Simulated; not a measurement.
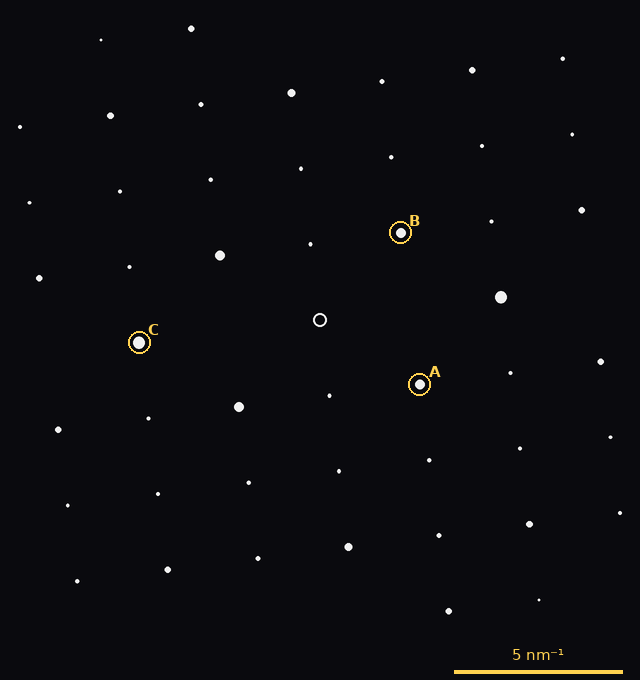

Computed electron diffraction pattern, 200 kV, single scattering only, B = 0.8 Å². The zone axis points towards the electron source and the pattern is seen from the source side.

Crystal: GdSi, space group Pnma (No. 62), a = 7.50 Å, b = 3.68 Å, c = 5.44 Å. Structure: coordinates from a relaxation (final pressure about 20 GPa) with the program, DFT, PAW plane waves, pbe.

```
Gd Si
1.0
     7.50270    0.00000    0.00000
     0.00000    3.68471    0.00000
     0.00000    0.00000    5.43907
Gd Si
4 4
Cartesian
  1.3345 0.9212 2.1042
  2.4169 2.7635 4.8237
  5.0858 0.9212 0.6154
  6.1682 2.7635 3.3349
  4.0224 0.9212 3.4028
  7.2317 2.7635 0.6833
  0.2710 0.9212 4.7558
  3.4803 2.7635 2.0363
```

Spot A is indexed -1 -1 1 and spot B 1 -1 -1.

**Index the other marked spot.**

C = −A − B = 0 2 0 (d = 1.842 Å).

**Which zone axis is this?**

The cross product of A and B is parallel to [101]; every spot obeys hu + kv + lw = 0.

**What are the spacings of A and B and the angle between them?**

d(A) = 2.826 Å, d(B) = 2.826 Å, and the angle is 79.8°.

Timing: the run behind this (8 atoms in its input) took 4.5 min of wall time on 2 threads of Arm Neoverse V2. Command: `dft run input.yaml --threads 2 --pin off --max-ram 4096MiB --backend cpu --events-out ev --progress --plain --runs-dir out`. The host was shared, so the time is rough. The program was a development build.
